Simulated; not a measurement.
# Fe: what the fields show

Input

```
crystal:
  lattice:
    - [-1.4287829046, 1.4287829046, 1.47186]
    - [1.4287829046, -1.4287829046, 1.47186]
    - [1.4287829046, 1.4287829046, -1.47186]
  atoms:
    - { symbol: Fe, position: [0.0, 0.0, 0.0], spin: 3.0 }
magnetization:
  spin_polarized: true
kpoints:
  mp_grid: { grid: [11, 11, 11] }
scf:
  occupations: { method: fermi_dirac, width: 0.1 }
  lower_state_search: "off"
hamiltonian:
  xc: pbe
  pseudopotentials: { kind: paw }
output:
  forces: true
  stress: true
  eigenvalues: true
  write_density: true
  write_potential: true
  elf: true
  volumetric_format: npy
```

Run with:

```sh
dft run input.yaml --threads 4 --pin off --max-ram 8192MiB --backend cpu --events-out ev --progress --plain --runs-dir out
```

Below, planes, directions and counts refer to the conventional cell (a = 2.86 Å, b = 2.86 Å, c = 2.94 Å, α = 90.00°, β = 90.00°, γ = 90.00°).

Space group I4/mmm; computed pressure about −9 GPa in this cell; spin-polarised.

Computed with DFT, PBE, PAW with the program's default frozen-core files, scalar-relativistic.

In a PAW calculation such maps are meaningful between the atoms, not at the nuclei.

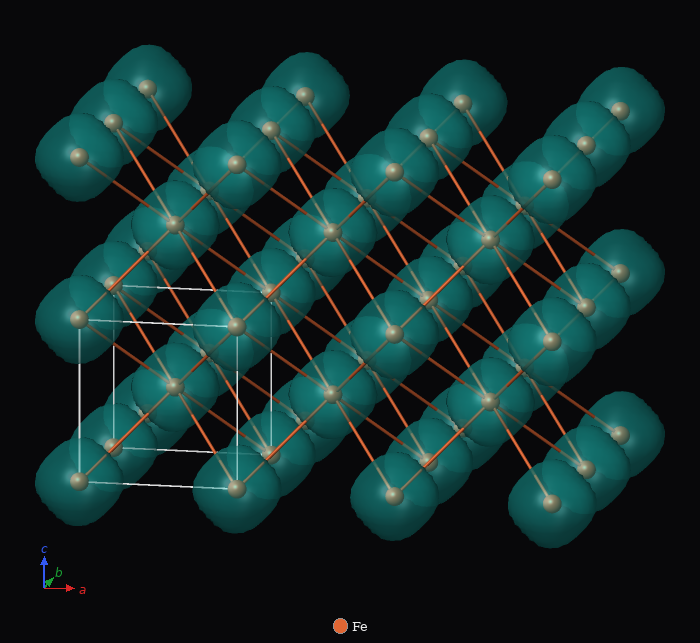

Figure 1. Isosurfaces of the magnetisation density (up minus down) at +0.3 (teal) and −0.3 e/Å³ (pink), seen slightly off an axis. Sticks mark near contacts.

### Where is the spin, and how is it ordered?

The largest spin moments sit on Fe: +2.3 μB (×2) in one cell of 2 atoms: parallel main moments, as the calculation's own cell holds one site of this kind. The cell of the calculation (1 atoms) carries 2.3 μB of net spin moment. Only one sign reaches the isovalue.

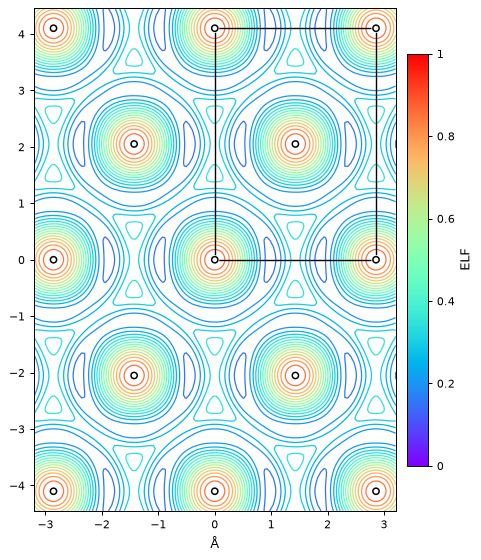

Figure 2. ELF on the (011̄) plane of the conventional cell. Circles mark the nuclei in the plane (Fe).

### Interpret the plot.

- The plane passes through Fe nuclei.
- Fe–Fe (2.50 Å): the ELF is about 0.25 at the midpoint; no localised pair shows between them.
- The features right at Fe lie inside the PAW spheres, where the map follows smoothed inner orbitals and isn't to be read closely.

### Metal or insulator at this level of theory?

It is metallic or semimetallic at this level of theory: no gap opens.

Timing: the run behind this took 1.2 s (wall time) on 4 threads of Arm Neoverse V1, with a peak memory of 0.28 GiB. The host was shared, so the time is rough. The program was a development build.
